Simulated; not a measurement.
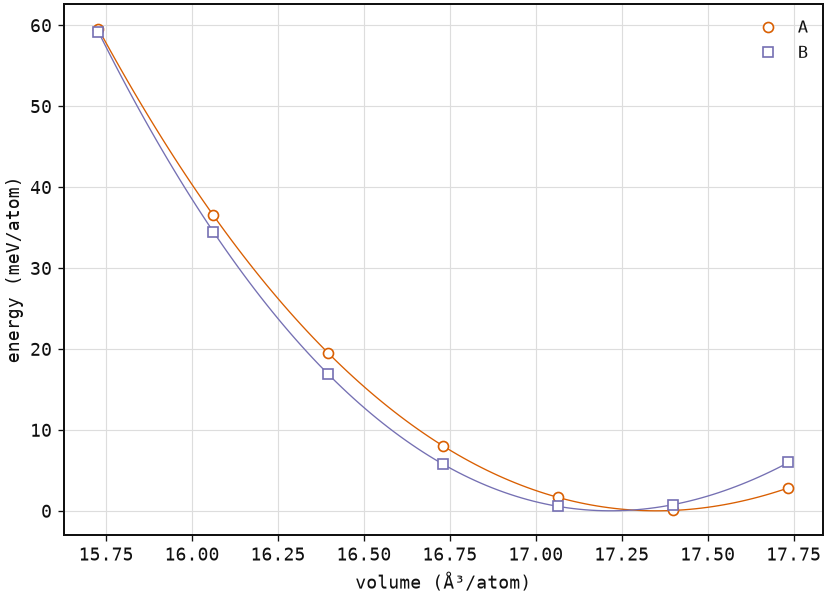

The figure compares two calculations of the energy against volume, each curve from its own zero. The first is for Ti, space group Fm-3m (No. 225).

The cell holds 1 atom.

How it was computed, with an electronic-structure code: plane-wave DFT, no spin polarisation; energies at scaled volumes of the given cell, shape and fractions fixed, counted from the fit's minimum, third-order Birch-Murnaghan fit. Level: PBE0.

- k mesh: 6×6×6
- occupations: Fermi–Dirac
- smearing width: 0.05 eV
- potentials: built-in PAW
- wave cutoff: 420 eV
- density cutoff: 1680 eV

In the second, the level changes from PBE0 to r2SCAN. The second calculation uses wave cutoff 500.0 eV and k mesh 11×11×11.

**Which of A and B is the second calculation, and what did the change do?**

A. The equilibrium volume rises from 17.22 to 17.35 Å³/atom (+0.8 %) and the bulk modulus falls from 128 to 110 GPa (−14 %).

For PBE0, limits of the calculation: coarse k mesh.

V0 and the bulk modulus come from third-order Birch–Murnaghan fits.

Wall-clock times: r2SCAN single point (7 runs), 1.2 to 1.7 s each; r2SCAN equation of state, 10 s; PBE0 single point (7 runs), 10 to 13 s each; PBE0 equation of state, 77 s. They ran on 2 threads of AMD EPYC 7R43 (Zen 3). This isn't a like-for-like benchmark. The hosts were shared with other jobs. The program was a development build.
